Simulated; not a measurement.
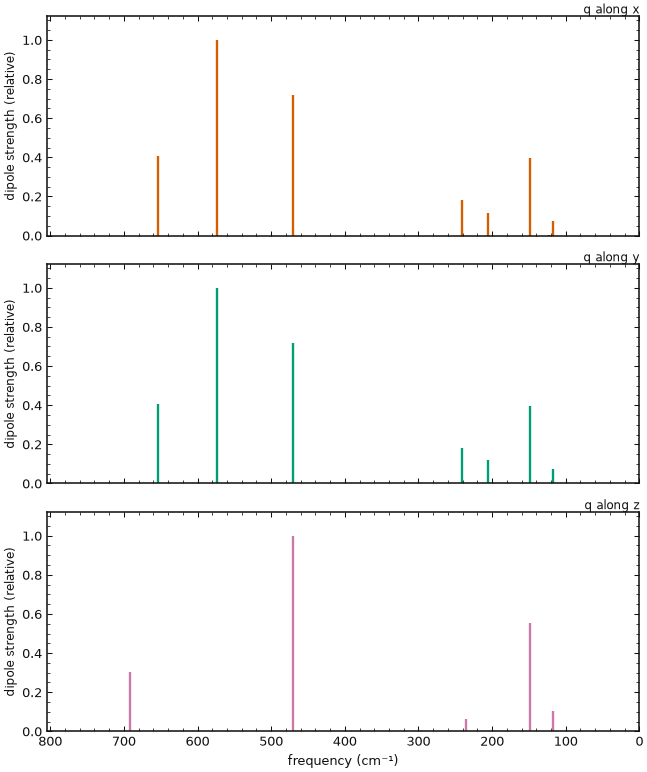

The figure shows the polar optical modes, transverse and longitudinal, for each direction of approach to the zone centre for SnF₄, space group I4/mmm (No. 139). Each panel is scaled to its strongest line.

The given structure:
```
CELL_PARAMETERS angstrom
-2.08041 2.08041 4.39521
2.08041 -2.08041 4.39521
2.08041 2.08041 -4.39521
ATOMIC_POSITIONS crystal
Sn 0.00000 0.00000 0.00000
F 0.21599 0.21599 0.00000
F 0.78401 0.78401 0.00000
F 0.50000 0.00000 0.50000
F 0.00000 0.50000 0.50000
```

Method: optical phonons of an insulator on the approach to the zone centre along x, y and z with the field of polar modes, imaginary frequencies are negative; plane waves with PAW datasets. Level: PBE, no spin polarisation.

- wave cutoff: 420 eV
- k mesh: 8×8×8
- occupations: fixed
- pressure: 0 GPa

Question: Where do the polar lines stronger than 2 % of the strongest lie for each direction?

Answer: Along x the polar lines lie at 117.7, 148.8, 206.1, 241.3, 470.6, 573.3, 653.1 cm⁻¹; along y the polar lines lie at 117.7, 148.8, 206.1, 241.3, 470.6, 573.3, 653.1 cm⁻¹; along z the polar lines lie at 117.7, 148.8, 235.2, 470.6, 691.9 cm⁻¹.

Timing: the PBE phonon run behind this took 14 min of wall time on one thread of Arm Neoverse V2, with a peak memory of 1.8 GiB. Command: `dft run input.yaml --threads 1 --pin off --max-ram 2560MiB --backend cpu --events-out ev --progress --plain --runs-dir out`. The host was shared, so the time is rough. The program was a development build.
